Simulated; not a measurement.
# ZrSeS: what the fields show

```
Zr Se S
1.0
     3.82357    0.00000    0.00000
    -1.91179    3.31131    0.00000
     0.00000    0.00000    6.35710
Zr Se S
1 1 1
Direct
  0.00000 0.00000 0.01251
  0.66667 0.33333 0.75338
  0.33333 0.66667 0.23411
```

Space group P3m1; a structure from a database of computed crystals, not necessarily the ambient phase; not relaxed (largest force 0.7 eV/Å); computed pressure about −6 GPa in this cell.

These are results of an electronic-structure code, Kohn-Sham DFT of a periodic cell, PBEsol, built-in PAW, not measurements.

The density is the valence pseudo-density of a PAW calculation; it isn't the true density close to the nuclei.

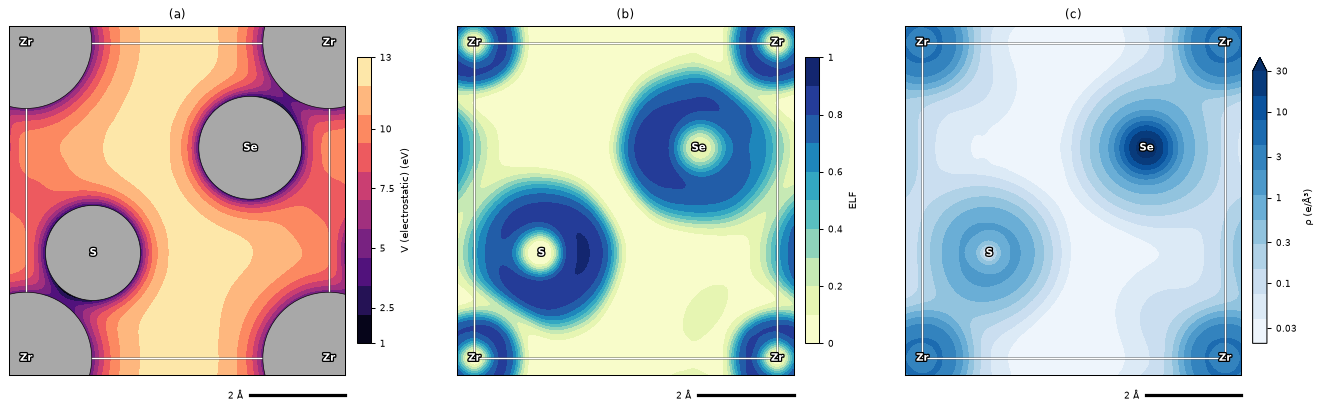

Figure 1. (a) electrostatic potential energy of an electron; (b) ELF; (c) valence charge density (pseudo) on the (110) plane of the conventional cell. Grey discs cover the atomic cores in the potential map.

### Interpret the plot.

- Atoms in the plane: Zr, Se and S.
- Zr–S (2.62 Å): ρ is about 0.4 e/Å³ halfway; the ELF peaks at about 0.85 in the valence shell of S, 0.8 Å from its nucleus, and is about 0.40 at the midpoint.
- Zr–Se (2.75 Å): the density is about 0.36 e/Å³ at the midpoint; the ELF is about 0.45 at the midpoint.
- Between the atoms the lowest density in this plane is 0.007 e/Å³.
- The features right at Zr lie inside the PAW spheres, where the map follows smoothed inner orbitals and isn't to be read closely.
- Outside the cores the potential energy rises away from the atoms and is highest about 2.1 Å from the nearest atoms; its zero is arbitrary.

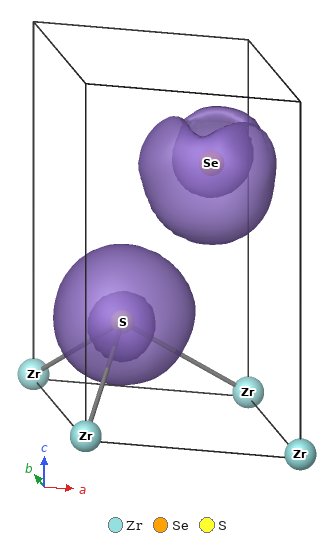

Figure 2. Isosurface of the electron localisation function at 0.75 (purple), seen at an oblique angle. Only the valence region is drawn (cores and ρ < 0.01 e/Å³ removed). Sticks mark near contacts.

### What do the ELF domains correspond to?

The ELF exceeds this value in one region wrapped around S (its valence shell) and one region wrapped around Se (its valence shell), counted in one cell of 3 atoms. Regions shared between cells count once.

### Metal or insulator at this level of theory?

It is gapped, with a Kohn–Sham gap of 0.71 eV on the k-point mesh (the band edges may lie off the mesh, which would make the gap smaller).

A run of the PBEsol single point behind this (3 atoms in its input) took 5.7 s of wall time on one thread of Intel Xeon at 2.3 GHz, with a peak memory of 0.44 GiB. The command was `dft run input.yaml --threads 1 --pin off --max-ram 3584MiB --backend cpu --events-out ev --progress --plain --runs-dir out`. The host was shared with other jobs. The program was a development build.
